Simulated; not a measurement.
System: NaTiO2, space group R-3m (No. 166), 4 atoms in the primitive cell.

Space group R-3m:H (No. 166). a = 3.013 Å, b = 3.013 Å, c = 16.197 Å, α = 90.00°, β = 90.00°, γ = 120.00°
```
atom  site  symmetry       x       y       z
  Ti    3b       -3m  0.3333  0.6667  0.1667
  Na    3a       -3m  0.0000  0.0000  0.0000
   O    6c        3m  0.0000  0.0000  0.2362
```

PBEsol, all-electron LAPW, no spin polarisation, no spin-orbit coupling, 10×10×10 k mesh, Fermi-Dirac smearing of 0.05 eV.

What will the band structure look like? The path is Γ–L–B1.

A metal: 1 band crosses the Fermi level along this path. Bands cross the Fermi level on every line of the path. At L the nearest levels lie 0.49 eV below and 1.44 eV above the Fermi level.

An odd number of electrons without spin polarisation forces a metal; a magnetic or distorted state may lie lower. Semilocal functionals often make such compounds metallic where correlation or magnetic order opens a gap, which also shifts bond lengths. The k mesh is thin for a metal, so its Fermi level is uncertain. The cell is at −4 GPa in this functional. The cell comes from a database of computed structures, and whether it is the stable form of this composition wasn't checked. Bands are joined in order of energy, so crossings between the computed points show as kinks or gaps. In reduced coordinates of the cell that was run, L is (0.5, 0, 0) and B1 is (0.5, 0.184, −0.184).

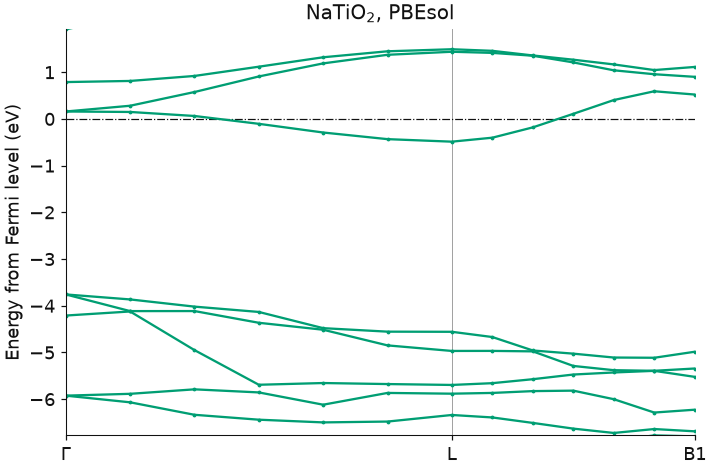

Band structure. Energies are counted from the Fermi level.

The PBEsol band structure behind this (4 atoms in its input) took 25 s of wall time on 2 threads of Arm Neoverse V2, with a peak memory of 0.68 GiB. Launch command: `dft run input.yaml --threads 2 --pin off --max-ram 8192MiB --backend cpu --events-out ev --progress --plain --runs-dir out`. The host was shared, and the program was a development build.
